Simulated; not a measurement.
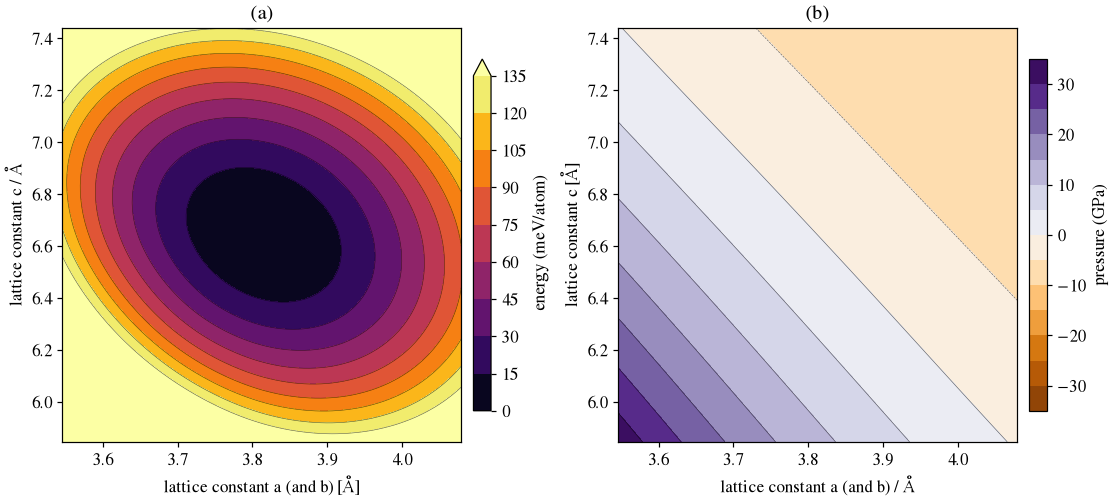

BaO (P6_3/mmc, No. 194; 4 atoms in the cell). The energy is mapped over the lattice constants a and c of the conventional cell. The first coordinate is: lattice constant a (and b); the second: lattice constant c. Nothing is relaxed (symmetry fixes all fractional coordinates). The scan uses a 7 × 7 grid. Points are written as (first, second). Energies are in meV/atom, from the lowest grid point. The calculation used an electronic-structure code, DFT PBE, scalar-relativistic, plane waves, PAW. Settings: cutoff 520 eV, k-mesh 9×9×4 in the order of the run's cell vectors, gaussian smearing 0.05 eV, no spin polarisation.

Panel (a) is the energy; panel (b) is the computed pressure, in GPa.

Drawn: filled contours, one colour for all values above the top of the scale. Between grid points the surface is interpolated.

### How does the pressure vary over the map, and what is it at the lowest grid point?

It runs from −9.8 GPa at (4.080 Å, 7.440 Å) to 33.5 GPa at (3.546 Å, 5.846 Å). At the lowest grid point, (3.813 Å, 6.643 Å), it is 0.0 GPa.

```
lattice constant c ↓, lattice constant a (and b) →  3.546  3.635  3.724  3.813  3.902  3.991  4.080
                                             7.440    0.2   −2.6   −4.9   −6.6   −8.0   −9.0   −9.8
                                             7.175    3.6    0.1   −2.7   −4.9   −6.6   −8.0   −9.0
                                             6.909    7.8    3.5    0.1   −2.7   −4.9   −6.6   −7.9
                                             6.643   12.8    7.6    3.4    0.0   −2.7   −4.9   −6.6
                                             6.378   18.7   12.4    7.3    3.2   −0.1   −2.8   −4.9
                                             6.112   25.6   18.1   11.9    7.0    2.9   −0.3   −2.9
                                             5.846   33.5   24.6   17.3   11.4    6.6    2.7   −0.4
```

Cost: a run of the calculation behind this (4 atoms in its input) needed 4.6 min on one thread of Arm Neoverse V1. Command: `dft run input.yaml --threads 1 --pin off --max-ram 2048MiB --backend cpu --events-out ev --progress --plain --runs-dir out`. The host was shared with other jobs. The program was a development build.
